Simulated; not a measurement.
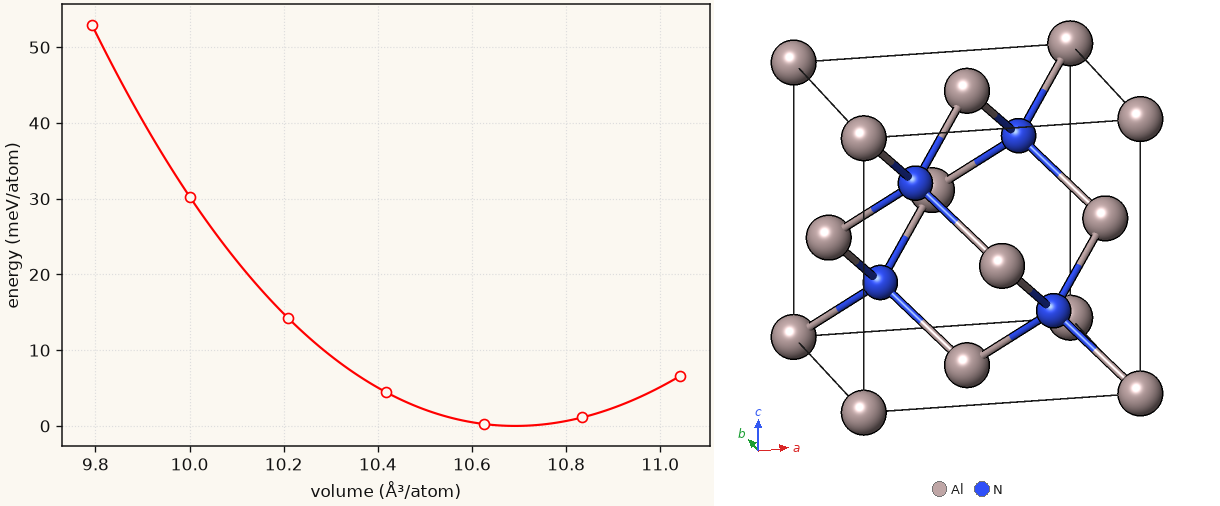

Plotted: energy against volume for AlN, space group F-43m (No. 216). The conventional cell is drawn beside the plot.

Structure:
```xyz
2
Lattice="0.0000 2.1840 2.1840 2.1840 0.0000 2.1840 2.1840 2.1840 0.0000" Properties=species:S:1:pos:R:3 pbc="T T T"
Al    0.0000    0.0000    0.0000
N     1.0920    1.0920    1.0920
```

Calculation: plane-wave DFT, no spin polarisation; energies at scaled volumes of the given cell, shape and fractions fixed, counted from the fit's minimum, third-order Birch-Murnaghan fit. Level: PBE.

k mesh 10×10×10; occupations Fermi–Dirac; smearing width 0.05 eV; potentials JTH PAW; wave cutoff 1320 eV; density cutoff 5280 eV.

From this curve and the settings, what does the calculation give for the pressure at the same points?

The pressure falls from 20.29 GPa at volume 9.79 Å³/atom to −5.87 GPa at 11.04 Å³/atom, and changes sign near 10.69 Å³/atom.

```
volume (Å³/atom)  pressure (GPa)
            9.79           20.29
           10.00           14.81
           10.21            9.83
           10.42            5.32
           10.63            1.22
           10.83           -2.49
           11.04           -5.87
```

The PBE equation of state behind this (2 atoms in its input) took 16 s of wall time on 2 threads of Arm Neoverse V2. The host was shared, and the program was a development build.
